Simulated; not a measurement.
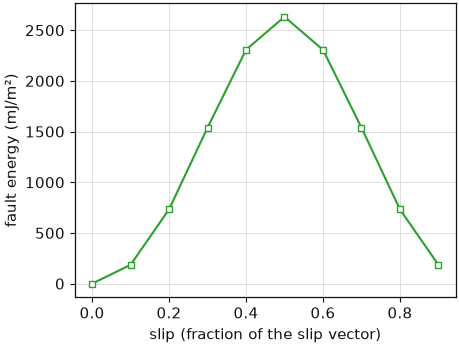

Plotted: fault energy against slip for AlGaN₂, space group P3m1 (No. 156).

Structure:
```
CELL_PARAMETERS angstrom
-3.14336 0.00000 0.00000
-1.57168 -2.72223 0.00000
0.00000 0.00000 10.18610
ATOMIC_POSITIONS crystal
Al 0.00000 0.00000 0.34726
Al 0.00000 0.00000 0.84726
Ga 0.66667 0.66667 0.09625
Ga 0.66667 0.66667 0.59625
N 0.66667 0.66667 0.90370
N 0.66667 0.66667 0.40370
N 0.00000 0.00000 0.16139
N 0.00000 0.00000 0.66139
```

How it was computed, with an electronic-structure code: rigid slide of a crystal across a plane by tilting cell vector c, one fault a cell, unrelaxed, by plane-wave density functional theory with PAW datasets, free energies less that of the undisturbed cell; scalar-relativistic. Level: r2SCAN, no spin polarisation.

- wave cutoff: 500 eV
- k mesh: 8×8×3
- occupations: Gaussian
- smearing width: 0.05 eV
- k shift: (0, 0, 0) (mesh steps)
- start: relaxed
- height of the cut: 0 (fraction of cell vector c)
- slip vector: (1, 0) (multiples of cell vectors a and b)

The points at slip 0.6, 0.7, 0.8 and 0.9 follow from computed ones by symmetry.

From this curve and the settings, what does the calculation give for the shear traction and gap on the k mesh at the same points?

The shear traction goes from 0.00 GPa at slip 0.0 to −11.79 GPa at 0.9, not monotonically, with a high of 27.13 GPa at 0.3 and a low of −27.13 GPa at 0.7. The gap on the k mesh stays open and runs from 3.395 eV at slip 0.0 to 3.334 eV at 0.9, with its least value, 2.718 eV, at 0.5.

| slip (fraction of the slip vector) | shear traction (GPa) | gap on the k mesh (eV) |
| --- | --- | --- |
| 0.0 | 0.00 | 3.395 |
| 0.1 | 11.79 | 3.334 |
| 0.2 | 22.54 | 3.190 |
| 0.3 | 27.13 | 2.990 |
| 0.4 | 19.43 | 2.796 |
| 0.5 | 0.00 | 2.718 |
| 0.6 | −19.43 | 2.796 |
| 0.7 | −27.13 | 2.990 |
| 0.8 | −22.54 | 3.190 |
| 0.9 | −11.79 | 3.334 |

Keep in mind: odd k mesh can miss points on the zone edge.

Run times: 6 of the runs behind this (r2SCAN single point; inputs of 8 atoms) took 6 to 23 s of wall time each (median 21 s), on 2 threads of AMD EPYC 7R43 (Zen 3). Launch command: `dft run input.yaml --threads 2 --pin off --max-ram 5120MiB --backend cpu --events-out ev --progress --plain --runs-dir out`. The hosts were shared with other jobs. The program was a development build.
